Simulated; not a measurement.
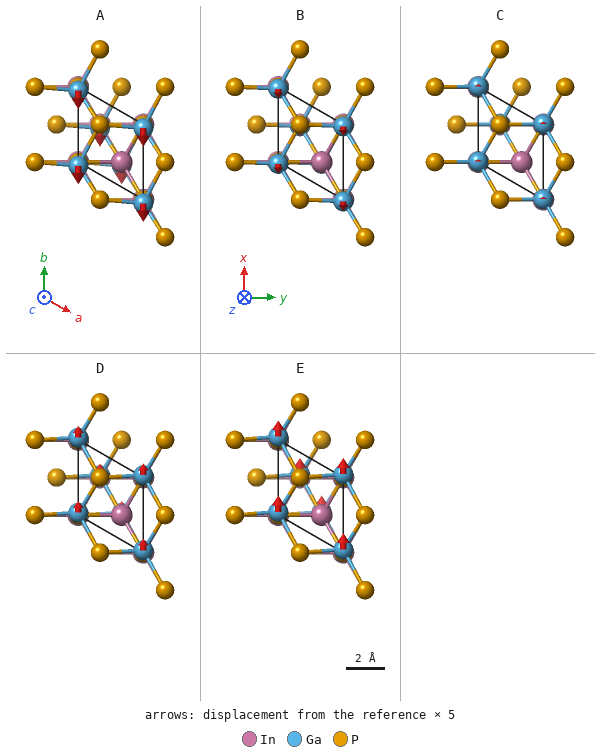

A scan of a crystal of InGaP2 (R3m) along one coordinate. Style: ball-and-stick. Shown: the conventional cell (3 times the calculation's cell), along the c axis. Red arrows: displacements from the reference. Lengths and directions refer to the drawn axes.

All numbers below come from DFT LDA, scalar-relativistic, plane waves, PAW. Set-up: plane-wave cutoff 420 eV; k-point mesh 12 × 12 × 12; occupations gaussian; smearing width 0.03 eV; no spin polarisation. Energies (free energies at the smearing named) are counted from the cell as listed in its source, which wasn't relaxed.

Which coordinate changes from frame to frame?

Answer. The Ga atom (one in each cell of 4 atoms) is moved along Cartesian [1 0 0], all else fixed. In the frames the displacement is −0.20 Å (A), −0.10 Å (B), 0.025 Å (C), 0.125 Å (D), 0.175 Å (E). Their energies are 136.4 meV/cell, 33.8 meV/cell, 2.1 meV/cell, 52.9 meV/cell, 104.1 meV/cell.

Cost: 9 of the runs behind this (LDA single point; inputs of 4 atoms) took 28 to 96 s of wall time each (median 94 s), on 2 threads of Arm Neoverse V1. The hosts were shared, and the program was a development build.
